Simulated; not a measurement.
Here is a crystal structure:

```
C
1.0
     2.45625    0.00000    0.00000
    -1.22812    2.12717    0.00000
     0.00000    0.00000   29.49188
C
12
Direct
  0.66667 0.33333 0.13279
  0.66667 0.33333 0.63279
  0.66667 0.33333 0.86721
  0.66667 0.33333 0.36721
  0.00000 0.00000 0.75026
  0.33333 0.66667 0.36721
  0.00000 0.00000 0.25026
  0.66667 0.33333 0.75026
  0.33333 0.66667 0.86721
  0.33333 0.66667 0.25026
  0.33333 0.66667 0.63279
  0.33333 0.66667 0.13279
```

Question: Characterise the structure given above.

Answer: The element is carbon. The cell holds twelve atoms. C sits among three C in a trigonal planar arrangement at 1.42 Å. The bonds build C layers parallel to (001).

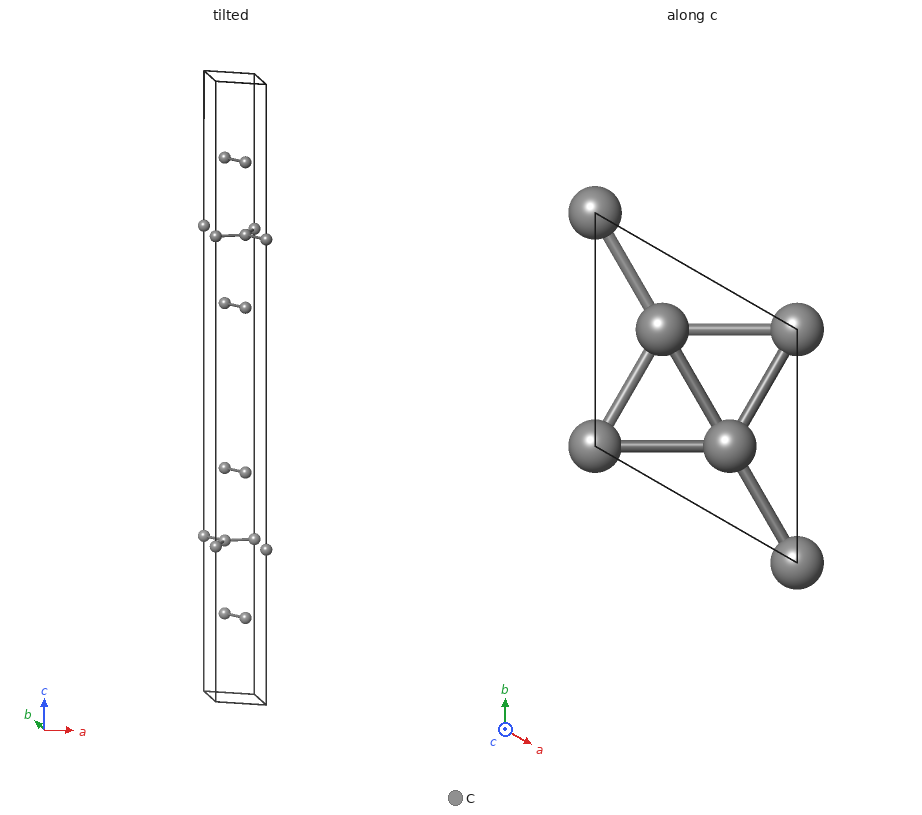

Ball-and-stick model, viewed slightly off an axis and along the c axis. The parallelepiped is the simulation cell.

It goes back to a structure listed in the Materials Project. Earlier steps of the study, as a rule a relaxation of our own, may have changed the cell and positions, so they can lie some per cent off the listed ones. It was run through an electronic-structure code as a DFT input.

Time and hardware: a run of the PBE single point behind this (12 atoms in its input) took 16 s on 4 threads of Intel Xeon at 2.5 GHz (Skylake/Cascade Lake), with a peak memory of 0.47 GiB. The host was shared, and the program was a development build.
